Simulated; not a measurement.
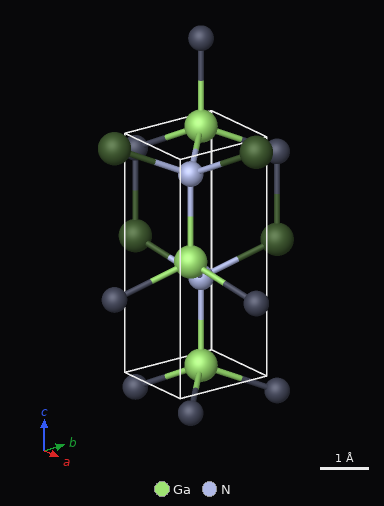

A ball-and-stick picture of a crystal structure, seen slightly off an axis. The conventional unit cell is outlined; an atom on or near a face, edge or corner is repeated at each equivalent position. The bonded neighbours beyond the faces are included, in fainter colours.

GaN, wurtzite, space group P6_3mc (No. 186), a = 3.038 Å, b = 3.038 Å, c = 5.184 Å, α = 90.00°, β = 90.00°, γ = 120.00°. The structure was taken from a structure based on an entry of the Crystallography Open Database. The cell was then strained or its atoms displaced on purpose. The program was used for an electronic-structure calculation on it.

This one geometry was computed with an electronic-structure code (DFT, plane waves, PAW) at three levels of theory: PBE, HSE06 and r2SCAN. It was relaxed with r2SCAN and then strained.

**Which level gives the highest pressure at this volume, and what does that say about its equilibrium volume?**

Highest: PBE (28.6 GPa), which points to the largest equilibrium volume. Lowest, with the smallest volume: HSE06 (22.3 GPa) and r2SCAN (22.2 GPa). Levels within 0.5 GPa of each other can't be told apart.

**How does the band gap change with the level of theory?**

PBE: a gap of 2.28 eV, direct; r2SCAN: a gap of 2.72 eV, direct; HSE06: a gap of 3.63 eV, direct.

**Collect the results in a table.**

| level | cutoff (eV) | k-mesh of the run's cell | gap (eV) | pressure (GPa) |
| --- | --- | --- | --- | --- |
| PBE | 420 | 12×12×6 | 2.28 | 28.6 |
| HSE06 | 420 | 6×6×4 | 3.63 | 22.3 |
| r2SCAN | 500 | 12×12×6 | 2.72 | 22.2 |

Gaps are taken on the k-mesh, the band path or extra points of each run.

Wall times with 4 atoms in the input: PBE single point, 2.4 s; r2SCAN single point, 5.4 s; HSE06 single point, 36 s. They ran on 4 threads of Arm Neoverse V1. Launch command: `dft run input.yaml --threads 4 --pin off --max-ram 5529MiB --backend cpu --events-out ev --progress --plain --runs-dir out`. The times give a sense of scale, and aren't a controlled comparison. The hosts were shared, and the program was a development build.
